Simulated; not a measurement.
# Geometry relaxation, with input and output: Hg$_{2}$TeS

The run: geometry relaxation of Hg$_{2}$TeS (4 atoms in the cell). Method and program: DFT PBE, scalar-relativistic, plane waves, PAW, no spin polarisation.

The structure was made by swapping elements on the sites of another compound; it need not be a known phase. It belongs to a series of runs on one base structure; here: Cd -> Hg, Se -> S on all its sites, cell and atoms relaxed. Figures and captions count atoms from 1; the log counts them from 0 in places.

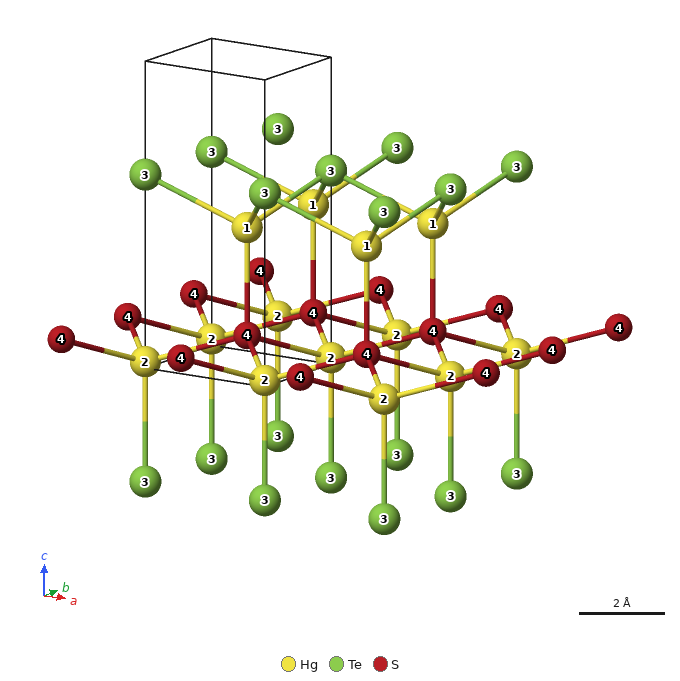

Figure 1. The structure as given in the input (ball-and-stick view of the cell of the calculation, repeated 2 × 2 × 1, seen slightly off an axis; bonded neighbours outside the cell are drawn too; atoms are numbered from 1 in the order of the input). Near neighbours in the crystal (not all of them lie inside the picture): Hg has 1 S at 2.58 Å and 3 Te at 2.82 Å; Hg has 3 S at 2.68 Å and 1 Te at 2.87 Å; Te has 4 Hg at 2.82 to 2.87 Å; S has 4 Hg at 2.58 to 2.68 Å.

**Input**
```yaml
crystal:
  lattice:
    - [4.4672918474, 0.0, 0.0]
    - [-2.2336459237, 3.8687882259, 0.0]
    - [0.0, 0.0, 7.3460695335]
  atoms:
    - { symbol: Hg, position: [0.6666666667, 0.3333333333, 0.4739134313] }
    - { symbol: Hg, position: [0.0, 0.0, 0.0211024223] }
    - { symbol: Te, position: [0.0, 0.0, 0.6305063912] }
    - { symbol: S, position: [0.6666666667, 0.3333333333, 0.1224787553] }
basis:
  ecutwfc: 420
kpoints:
  mp_grid: { grid: [12, 12, 6] }
hamiltonian:
  xc: pbe
scf:
  occupations: { method: gaussian, width: 0.1 }
output:
  forces: true
  stress: true
  eigenvalues: true
relax:
  adjacent_minimum: "off"
  f_tol: 0.01
  max_steps: 60
  cell: { stress_tol: 0.1 }
```

Hardware: 1 thread of AMD EPYC (Zen 3), 128 GiB of memory available, shared host.

Run as:
```bash
dft run input.yaml --threads 1 --pin off --max-ram 2560MiB --backend cpu --events-out ev --progress --plain --runs-dir out
```

**Output**
```
Engine: dft, x86_64-unknown-linux-gnu
Pseudopotentials: kind: paw
Pseudopotential: Hg, paw, valence charge 20, recommended cutoff 420 eV (normal), Hg.paw
Pseudopotential: Te, paw, valence charge 16, recommended cutoff 420 eV (normal), Te.paw
Pseudopotential: S, paw, valence charge 6, recommended cutoff 420 eV (normal), S.paw
Functional definition: PBE
  parameter kappa = 0.804
  parameter beta = 0.06672455060314922
  exchange = pbe_x(kappa = kappa, mu = beta*pi^2/3)
  correlation = pbe_c(beta = beta)
Crystal: 4 atoms, lattice volume = 126.962 Å³
Basis set: ecut = 420 eV, 2539 PW (Γ), exchange–correlation on 60×60×100 points (8 copies of the dense FFT grid, shifted against one another)
Bands: 38, of which v1, the nominal top of the filled ones, is band 31 counted from 1 (30 counted from 0)
Symmetry: 6 space group operations
Space group: P3m1 (ITA 156), of the structure as read, at distance tolerance 5.0e-5 Å
k-points: 100 of 864 (time reversal used)
Non-local potential: Hg, projectors of the file, l = 0: 3, l = 1: 2, l = 2: 2, l = 3: 1
Non-local potential: Te, projectors of the file, l = 0: 2, l = 1: 2, l = 2: 2, l = 3: 2
Non-local potential: S, projectors of the file, l = 0: 2, l = 1: 2, l = 2: 2
PAW form: soft (Blöchl's): semilocal exchange-correlation on the pseudo side does not see the compensation charge
PAW one-centre angular grid: Hg, 590 points (default); XC on 64 Gauss nodes
PAW one-centre angular grid: Te, 590 points (default); XC on 64 Gauss nodes
PAW one-centre angular grid: S, 110 points (default); XC on 64 Gauss nodes
Initial density: superposition of atomic densities (neutral atoms: chi_scale 0, normalization atom), corrected by the library's trained network
Initial wavefunctions: pseudopotential atomic-orbital guess
Functional: x = pbe(κ = 0.804, μ = 0.2195149727645171), c = pbe(β = 0.06672455060314922)
SCF iter   1: F=—  HF=-35509.373701 eV  |F-HF|=—  |Δ(HF+E_count)|=         —  Δρ=1.34e-3  dr2=5.52e-3  ethr=1.77e-3  ⟨swp⟩=7.0  Hψ=15571  notcnv=0  defer=2
preconditioner: auto → none  [metal: Δε(μ)=0.038 eV  Ē_g=10.271 eV  σ=0.100 eV  W_gap=0.21  n_scr=34 (ndim 8)  ℏωp=19.8 eV  f_vac=0.171  D(μ)=0.30/eV (n_scr^D=0)  sad-step TF]
SCF iter   2: F=—  HF=-35509.374958 eV  |F-HF|=—  |Δ(HF+E_count)|=   1.26e-3  Δρ=8.33e-4  dr2=3.00e-3  ethr=8.90e-6  ⟨swp⟩=2.1  Hψ=6390  notcnv=0  defer=9
SCF iter   3: F=—  HF=-35509.374664 eV  |F-HF|=—  |Δ(HF+E_count)|=   2.93e-4  Δρ=5.81e-4  dr2=8.39e-4  ethr=4.84e-6  ⟨swp⟩=2.3  Hψ=5322  notcnv=0  defer=9
SCF iter   4: F=—  HF=-35509.374604 eV  |F-HF|=—  |Δ(HF+E_count)|=   6.04e-5  Δρ=2.40e-4  dr2=2.71e-4  ethr=1.35e-6  ⟨swp⟩=2.0  Hψ=5388  notcnv=0  defer=9
SCF iter   5: F=—  HF=-35509.374567 eV  |F-HF|=—  |Δ(HF+E_count)|=   3.66e-5  Δρ=9.77e-5  dr2=1.82e-5  ethr=4.37e-7  ⟨swp⟩=2.0  Hψ=4047  notcnv=0  defer=9
SCF iter   6: F=—  HF=-35509.374584 eV  |F-HF|=—  |Δ(HF+E_count)|=   1.63e-5  Δρ=5.38e-5  dr2=1.05e-5  ethr=2.93e-8  ⟨swp⟩=2.0  Hψ=5976  notcnv=0  defer=12
SCF iter   7: F=—  HF=-35509.374583 eV  |F-HF|=—  |Δ(HF+E_count)|=   7.62e-7  Δρ=1.91e-5  dr2=3.57e-7  ethr=1.70e-8  ⟨swp⟩=2.5  Hψ=5353  notcnv=0  defer=12
SCF iter   8: F=-35509.374583 eV  HF=-35509.374583 eV  |F-HF|=2.56e-9  |Δ(HF+E_count)|=   3.48e-7  Δρ=4.52e-6  dr2=2.16e-8  ethr=1.61e-10  ⟨swp⟩=9.9  Hψ=18330  notcnv=0
SCF 1 converged in 8 iterations: F = -35509.374583 eV  dr2 = 2.16e-8
  greatest PAW one-centre occupation: 1.000 electrons in one spin orbital (limit 2), on the Hg atom at site 0 (counted from 0), in its partial waves of l = 0
relax step   1: F+E_penalty+E_count = -35509.37458329 eV  Δ(F+E_penalty+E_count) = +0.000e0 eV  max|allowed force component| = 2.123e-2 eV/Å  Δτ_max = 0.0000 Å  P = +0.021 GPa  Ω = 126.962 Å³  (8 SCF iters, dr2 threshold 1.00e-7 eV, accepted)
Crystal: 4 atoms, lattice volume = 127.099 Å³
Initial density: handed on by an earlier stage of this run
Initial wavefunctions: those handed on with the density
iter 1 solved again at ethr=5.95e-8 eV; its pass at ethr=3.10e-3 eV (dr2=3.69e-5 eV) is discarded
SCF iter   1: F=—  HF=-35509.374553 eV  |F-HF|=—  |Δ(HF+E_count)|=         —  Δρ=1.53e-4  dr2=3.76e-5  ethr=5.95e-8  ⟨swp⟩=3.0  Hψ=17919  notcnv=0
preconditioner: auto → none  [metal: Δε(μ)=0.025 eV  Ē_g=10.262 eV  σ=0.100 eV  W_gap=0.14  n_scr=34 (ndim 8)  ℏωp=19.8 eV  f_vac=0.172  D(μ)=0.33/eV (n_scr^D=0)]
SCF iter   2: F=—  HF=-35509.374578 eV  |F-HF|=—  |Δ(HF+E_count)|=   2.51e-5  Δρ=9.84e-5  dr2=2.50e-5  ethr=5.95e-8  ⟨swp⟩=2.0  Hψ=5473  notcnv=0
SCF iter   3: F=—  HF=-35509.374581 eV  |F-HF|=—  |Δ(HF+E_count)|=   2.85e-6  Δρ=5.35e-5  dr2=2.10e-6  ethr=4.03e-8  ⟨swp⟩=2.0  Hψ=4342  notcnv=0
SCF iter   4: F=—  HF=-35509.374581 eV  |F-HF|=—  |Δ(HF+E_count)|=   2.40e-8  Δρ=2.08e-5  dr2=4.23e-7  ethr=3.39e-9  ⟨swp⟩=2.0  Hψ=5567  notcnv=0
SCF iter   5: F=-35509.374581 eV  HF=-35509.374581 eV  |F-HF|=7.96e-9  |Δ(HF+E_count)|=   3.04e-8  Δρ=4.77e-6  dr2=2.67e-8  ethr=4.55e-11  ⟨swp⟩=3.6  Hψ=14947  notcnv=0
SCF 2 converged in 5 iterations: F = -35509.374581 eV  dr2 = 2.67e-8
relax step   2: F+E_penalty+E_count = -35509.37458053 eV  Δ(F+E_penalty+E_count) = +2.762e-6 eV  max|allowed force component| = 1.861e-2 eV/Å  Δτ_max = 0.0046 Å  P = -0.006 GPa  Ω = 127.099 Å³  energy of the carried Pulay correction = -2.582e-5 eV  (5 SCF iters, dr2 threshold 2.82e-8 eV, accepted)
Crystal: 4 atoms, lattice volume = 127.059 Å³
iter 1 solved again at ethr=6.96e-9 eV; its pass at ethr=3.10e-3 eV (dr2=4.32e-6 eV) is discarded
SCF iter   1: F=—  HF=-35509.374594 eV  |F-HF|=—  |Δ(HF+E_count)|=         —  Δρ=5.26e-5  dr2=4.47e-6  ethr=6.96e-9  ⟨swp⟩=3.0  Hψ=18985  notcnv=0
preconditioner: auto → none  [metal: Δε(μ)=0.030 eV  Ē_g=10.262 eV  σ=0.100 eV  W_gap=0.16  n_scr=34 (ndim 8)  ℏωp=19.8 eV  f_vac=0.172  D(μ)=0.33/eV (n_scr^D=0)]
SCF iter   2: F=—  HF=-35509.374617 eV  |F-HF|=—  |Δ(HF+E_count)|=   2.38e-5  Δρ=3.18e-5  dr2=2.44e-6  ethr=6.96e-9  ⟨swp⟩=2.0  Hψ=5447  notcnv=0
SCF iter   3: F=—  HF=-35509.374617 eV  |F-HF|=—  |Δ(HF+E_count)|=   4.75e-7  Δρ=1.70e-5  dr2=2.90e-7  ethr=3.94e-9  ⟨swp⟩=2.3  Hψ=4845  notcnv=0
SCF iter   4: F=—  HF=-35509.374617 eV  |F-HF|=—  |Δ(HF+E_count)|=   1.56e-8  Δρ=7.50e-6  dr2=4.90e-8  ethr=4.68e-10  ⟨swp⟩=2.0  Hψ=5469  notcnv=0
SCF iter   5: F=-35509.374617 eV  HF=-35509.374617 eV  |F-HF|=8.15e-10  |Δ(HF+E_count)|=   1.67e-9  Δρ=1.85e-6  dr2=3.48e-9  ethr=3.49e-11  ⟨swp⟩=5.0  Hψ=12668  notcnv=0
SCF 3 converged in 5 iterations: F = -35509.374617 eV  dr2 = 3.48e-9
relax step   3: F+E_penalty+E_count = -35509.37461699 eV  Δ(F+E_penalty+E_count) = -3.647e-5 eV  max|allowed force component| = 3.996e-3 eV/Å  Δτ_max = 0.0019 Å  P = +0.000 GPa  Ω = 127.059 Å³  energy of the carried Pulay correction = -1.828e-5 eV  (5 SCF iters, dr2 threshold 2.16e-8 eV, accepted)
Initial wavefunctions: pseudopotential atomic-orbital guess (no wavefunctions were taken with the density)
iter 1 solved again at ethr=3.60e-7 eV; its pass at ethr=3.10e-3 eV (dr2=2.23e-4 eV) is discarded
SCF iter   1: F=—  HF=-35509.374609 eV  |F-HF|=—  |Δ(HF+E_count)|=         —  Δρ=2.51e-6  dr2=4.72e-9  ethr=3.60e-7  ⟨swp⟩=3.9  Hψ=25273  notcnv=0
eigensolver tolerance schedule: the retry pair's looser diagonalisation over-reported the residual by 47339.53 of it (diagonalisation noise at an unbounded share of the residual, at the tolerance the schedule requests for it); recorded, not acted on — ethr = c·dr2/N_el stays at c = 1.0e-1
preconditioner: auto → none  [metal: Δε(μ)=0.029 eV  Ē_g=10.262 eV  σ=0.100 eV  W_gap=0.16  n_scr=34 (ndim 8)  ℏωp=19.8 eV  f_vac=0.172  D(μ)=0.33/eV (n_scr^D=0)]
SCF iter   2: F=—  HF=-35509.374637 eV  |F-HF|=—  |Δ(HF+E_count)|=   2.83e-5  Δρ=1.57e-6  dr2=4.93e-9  ethr=7.61e-12  ⟨swp⟩=4.0  Hψ=10111  notcnv=0
SCF iter   3: F=—  HF=-35509.374637 eV  |F-HF|=—  |Δ(HF+E_count)|=  7.20e-10  Δρ=1.03e-6  dr2=5.95e-10  ethr=7.61e-12  ⟨swp⟩=2.2  Hψ=4525  notcnv=0
SCF iter   4: F=-35509.374637 eV  HF=-35509.374637 eV  |F-HF|=2.91e-11  |Δ(HF+E_count)|=  2.76e-10  Δρ=3.21e-7  dr2=9.30e-11  ethr=1.00e-12  ⟨swp⟩=4.5  Hψ=16697  notcnv=0
SCF 4 converged in 4 iterations: F = -35509.374637 eV  dr2 = 9.30e-11
relax step   4: F+E_penalty+E_count = -35509.37463690 eV  Δ(F+E_penalty+E_count) = -1.991e-5 eV  max|allowed force component| = 3.996e-3 eV/Å  Δτ_max = 0.0000 Å  P = +0.000 GPa  Ω = 127.059 Å³  stress off target by 1.29e-2 GPa  SCF on the basis re-selected at this cell (its energy is not comparable with the rows above)  (4 SCF iters)
```

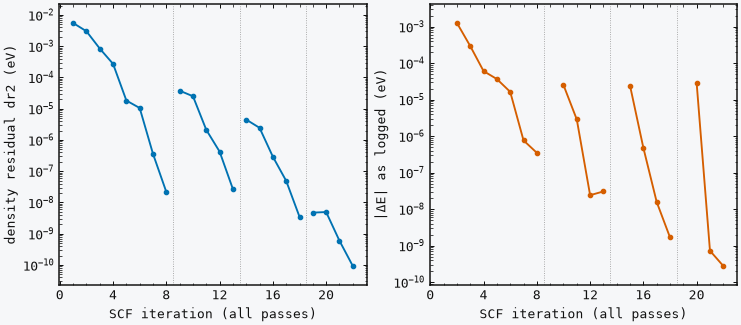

Figure 2. Convergence of the self-consistent field: density residual dr2 and size of the energy change against the SCF iteration. The dotted lines part the SCF passes of the relaxation: geometry steps, rejected trials and re-solves on a re-selected basis. The passes take 8, 5, 5 and 4 iterations.

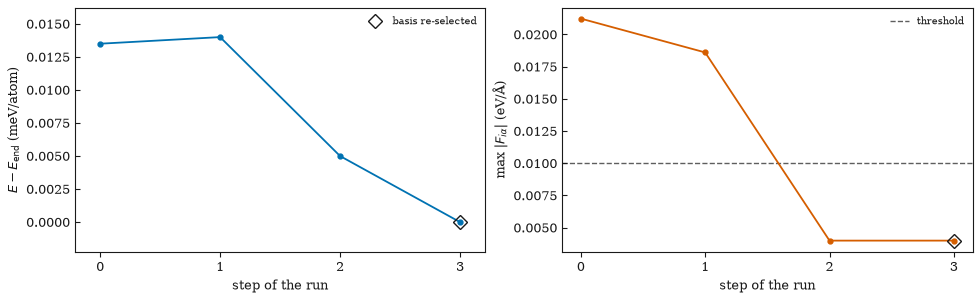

Figure 3. Progress of the relaxation, step by step (the first geometry is step 0 here and step 1 in the log). The atoms keep their places relative to the cell (all moves are under 0.005 Å). Cell: a = b 4.467 → 4.469 Å (0.0 %), c 7.346 → 7.348 Å (0.0 %). Volume +0.1 %. The space group stays P3m1 (No. 156). The energy falls by next to nothing (0.0 meV per atom) in 2 geometry steps. The largest force component goes from 0.021 to 0.004 eV/Å. The pressure goes from 0.02 to 0.00 GPa. A last SCF at the same geometry on a re-selected plane-wave basis shifts the energy by next to nothing (0.0 meV per atom). (Atoms are counted from 1 in the order of the input.)

```
basis re-selected at this cell: Δ(F+E_penalty+E_count) = -1.991e-5 eV, ΔP = -0.000 GPa vs the last step (what re-selecting the basis moved, of the pressure what is left beyond the Pulay correction that the steps carried, after the strain that the cell walked since its last selection, with what the two solves' SCF thresholds leave and, on support functions, any second-order correction that the steps lacked; it is no measure of the basis error at this ecutwfc). This SCF's stress stands 1.29e-2 GPa from its target on what of the cell is left free (relax.cell.stress_tol is 1.00e-1 GPa) and its largest allowed force component is 4.00e-3 eV/Å (relax.f_tol is 1.00e-2 eV/Å): within both
SCF converged after 4 iterations
Free energy (F): -35509.374637 eV
Harris-Foulkes:  -35509.374637 eV  (|F-HF|=2.91e-11)
Internal energy: -35509.373000 eV  (E = F + TS)
E sigma→0 (E₀):  -35509.373818 eV
Entropy (-TS):   -0.001637 eV (-0.409 meV/atom)
Fermi energy:    7.607091 eV
--- Per-component energies (eV) ---
  E_band       = -1319.768129
  E_kinetic    = 1490.358802
  E_local      = -8587.152616  (includes V_loc(G=0)·N_el)
  E_nonlocal   = -135.703904
  E_hartree    = 3945.946487
  E_xc         = -659.854235
  E_vxc        = -712.936027  (∫ρ·V_xc dr)
  E_paw        = -25151.184584  (= ΣΔE_a)
  E_vpaw       = -1266.229537  (= ΣTr[D̂ρ^β])
  E_aug_tail   = 0.001666  (compensation charges beyond the density's cutoff)
  E_ewald      = -6411.784616
  E_smearing   = -0.001637  (= −TS)
  E_closure    = 0.000000  (closes the sum)
  Σ components = -35509.374637   (vs F -35509.374637, Δ=0.00e0)
--- Forces (eV/Å), atoms counted from 1 ---
  atom   1  Hg     0.00000000     0.00000000    -0.00361203
  atom   2  Hg     0.00000000    -0.00000000    -0.00334825
  atom   3  Te     0.00000000    -0.00000000     0.00399591
  atom   4  S     -0.00000000     0.00000000     0.00296427
  max |Σ_I F_I| component: 9.85e-8 eV/Å
--- Stress (GPa, compression-positive) ---
        0.006733       0.000000       0.000000
        0.000000       0.006733      -0.000000
        0.000000      -0.000000      -0.012860
  P = ⅓ Tr σ = 0.0002 GPa (0.002 kbar)
--- Band table (eV; the first three rows and the last of 100) ---
  k-point 0: bands = ["-106.9842", "-106.9550", "-55.4483", "-55.4483", "-55.4401", "-55.4398", "-55.4139", "-55.4139", "-28.9021", "-28.8899", "-28.8899", "-28.8589", "-28.8589", "-5.2511", "-3.7476", "0.5423", "0.5841", "0.5841", "0.7236", "0.7236", "1.0738", "1.0738", "1.1752", "1.1752", "1.3763", "2.3243", "6.2277", "6.2277", "6.3917", "7.0560", "7.6255", "7.6255", "8.7081", "12.5287", "12.5287", "12.7413", "13.6173", "13.6173"]
  k-point 1: bands = ["-106.9842", "-106.9550", "-55.4483", "-55.4483", "-55.4401", "-55.4398", "-55.4139", "-55.4139", "-28.9021", "-28.8899", "-28.8899", "-28.8589", "-28.8589", "-5.2436", "-3.7572", "0.5500", "0.5879", "0.5879", "0.7162", "0.7162", "1.0793", "1.0793", "1.1638", "1.1727", "1.1727", "2.6863", "5.8691", "6.2536", "6.2536", "7.4472", "7.5883", "7.5883", "8.8127", "12.3967", "12.5770", "12.5770", "13.5112", "13.5112"]
  k-point 2: bands = ["-106.9842", "-106.9550", "-55.4483", "-55.4483", "-55.4401", "-55.4398", "-55.4139", "-55.4139", "-28.9021", "-28.8899", "-28.8899", "-28.8589", "-28.8589", "-5.2284", "-3.7768", "0.5832", "0.5971", "0.5971", "0.6998", "0.6998", "0.8791", "1.0918", "1.0918", "1.1662", "1.1662", "3.3964", "5.0665", "6.3099", "6.3099", "7.5097", "7.5097", "7.8192", "9.0598", "11.9638", "12.7155", "12.7155", "13.2670", "13.2670"]
  k-point 99: bands = ["-106.9842", "-106.9550", "-55.4484", "-55.4484", "-55.4400", "-55.4399", "-55.4140", "-55.4140", "-28.9016", "-28.8902", "-28.8899", "-28.8585", "-28.8584", "-4.9615", "-3.3062", "0.7301", "0.7328", "0.7657", "0.8745", "0.9937", "1.0740", "1.0831", "1.1311", "1.5767", "1.5844", "2.4757", "2.5402", "4.6531", "5.2344", "5.7268", "6.3461", "9.6792", "9.6823", "12.0324", "12.0819", "13.3661", "13.4625", "14.8899"]
--- Relaxed structure (3 steps of the walk, 3 accepted, 1 SCFs on fresh bases) ---
  F+E_penalty+E_count = -35509.37463690 eV   max|allowed force component| = 3.996e-3 eV/Å   (the final SCF, on the basis selected at the relaxed cell)
  cell:  # Å, volume = 127.0590 Å³
    - [4.468500626401074, 0.0, 8.559138284766799e-34]
    - [-2.234250313200537, 3.8698350592900073, 1.128653635475183e-33]
    - [1.407475202764776e-33, 2.9556979258060293e-33, 7.347697169281938]
  atoms:
    - { symbol: Hg, position: [0.6666666666666666, 0.3333333333333333, 0.47394059719738413] }
    - { symbol: Hg, position: [-3.700743415524894e-17, 4.148434927412788e-35, 0.020936405216432377] }
    - { symbol: Te, position: [-3.700743415524894e-17, -1.5764052724168607e-34, 0.6302415218526157] }
    - { symbol: S, position: [0.6666666666666666, 0.3333333333333333, 0.12288247583356773] }
```

**Trajectory as extended XYZ (Å, eV, eV/Å), 4 frames, from step=1 to step=4**
```
4
Lattice="4.4673 0.0000 0.0000 -2.2336 3.8688 0.0000 0.0000 0.0000 7.3461" Properties=species:S:1:pos:R:3:forces:R:3 step=1 energy=-35509.37458 pressure_GPa=0.02
Hg    2.2336    1.2896    3.4814    0.0000   0.0000  -0.0077
Hg    0.0000    0.0000    0.1550    0.0000   0.0000  -0.0033
Te    0.0000    0.0000    4.6317    0.0000   0.0000  -0.0103
S     2.2336    1.2896    0.8997    0.0000   0.0000   0.0212
4
Lattice="4.4688 0.0000 0.0000 -2.2344 3.8701 0.0000 0.0000 0.0000 7.3491" Properties=species:S:1:pos:R:3:forces:R:3 step=2 energy=-35509.37458 pressure_GPa=-0.01
Hg    2.2344    1.2900    3.4835    0.0000   0.0000  -0.0039
Hg    0.0000    0.0000    0.1537    0.0000   0.0000  -0.0067
Te    0.0000    0.0000    4.6298    0.0000   0.0000   0.0186
S     2.2344    1.2900    0.9047    0.0000   0.0000  -0.0080
4
Lattice="4.4685 0.0000 0.0000 -2.2342 3.8698 0.0000 0.0000 0.0000 7.3477" Properties=species:S:1:pos:R:3:forces:R:3 step=3 energy=-35509.37462 pressure_GPa=0.00
Hg    2.2342    1.2899    3.4824    0.0000   0.0000  -0.0036
Hg    0.0000    0.0000    0.1538    0.0000   0.0000  -0.0034
Te    0.0000    0.0000    4.6308    0.0000   0.0000   0.0040
S     2.2342    1.2899    0.9029    0.0000   0.0000   0.0030
4
Lattice="4.4685 0.0000 0.0000 -2.2342 3.8698 0.0000 0.0000 0.0000 7.3477" Properties=species:S:1:pos:R:3:forces:R:3 step=4 energy=-35509.37464 pressure_GPa=0.00
Hg    2.2342    1.2899    3.4824    0.0000   0.0000  -0.0036
Hg    0.0000    0.0000    0.1538    0.0000   0.0000  -0.0033
Te    0.0000    0.0000    4.6308    0.0000   0.0000   0.0040
S     2.2342    1.2899    0.9029    0.0000   0.0000   0.0030
```

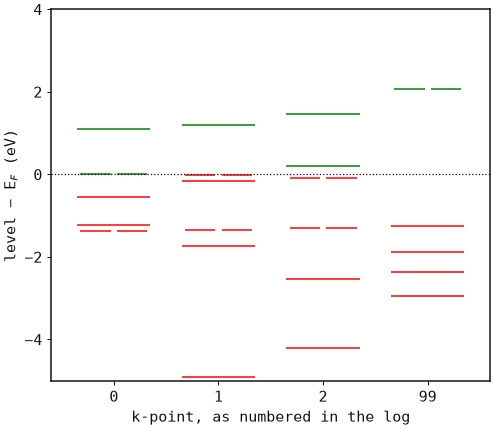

Figure 4. Kohn–Sham levels near the Fermi level (dotted) at the few k-points that the log prints; levels within 0.02 eV of each other stand side by side. The system is metallic on the full mesh.

**Key numbers**

| quantity | value |
| --- | --- |
| outcome | converged |
| space group (tolerance 0.01 Å) | P3m1 (156) |
| electrons treated | 62 |
| free energy | −35509.3746 eV |
| Fermi energy | 7.607 eV |
| gap on the k-point mesh | none (metallic) |
| pressure | 0.00 GPa |
| final volume | 127.06 Å³ |
| largest force (length of the vector) at the end | 0.004 eV/Å |
| final cell | a = 4.469 Å, b = 4.469 Å, c = 7.348 Å, α = 90.00°, β = 90.00°, γ = 120.00° |
| wall time | 2.8 min |
| peak memory | 0.67 GiB |

**Notes**

Spin–orbit coupling is left out, which matters for Hg.
